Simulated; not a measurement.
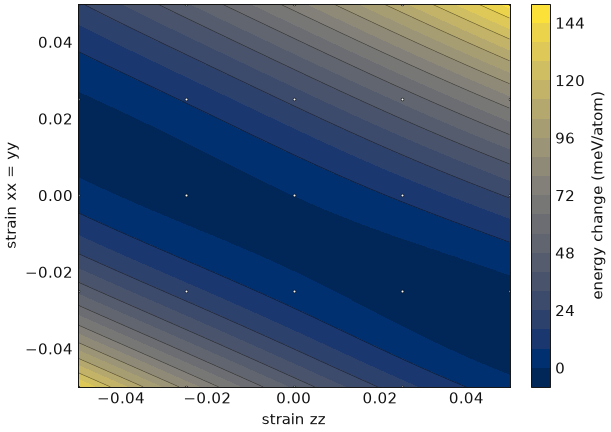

The picture above shows the map of the energy change over strain zz and strain xx = yy.

Method: biaxial strain in the xy plane and strain along z of a crystal, fractional coordinates fixed, by plane-wave density functional theory with PAW datasets, free energies less that of the undisturbed cell, pressure positive in compression. Level: PBEsol, no spin polarisation.

For which of these solids was it computed?
A. Ba, Cmmm (No. 65), 81.3 Å³/atom
B. NbRu, P4/mmm (No. 123), 15.2 Å³/atom
C. CdAu, Pm-3m (No. 221), 18.6 Å³/atom

C, CdAu: energy change from −4 meV/atom to 147 meV/atom. The others give: Ba, energy change from −91 meV/atom to 150 meV/atom; NbRu, energy change from 0 meV/atom to 406 meV/atom.

For Ba, limits of the calculation: reference crystal is not relaxed.

For CdAu, limits of the calculation: reference crystal is not relaxed.

For NbRu, limits of the calculation: reference crystal is not relaxed.

Time and hardware: 75 of the runs behind this (PBEsol single point) took 3.6 to 22 s of wall time each (median 12 s), on one thread of Arm Neoverse V1 or Arm Neoverse V2. The hosts were shared with other jobs. The program was a development build.
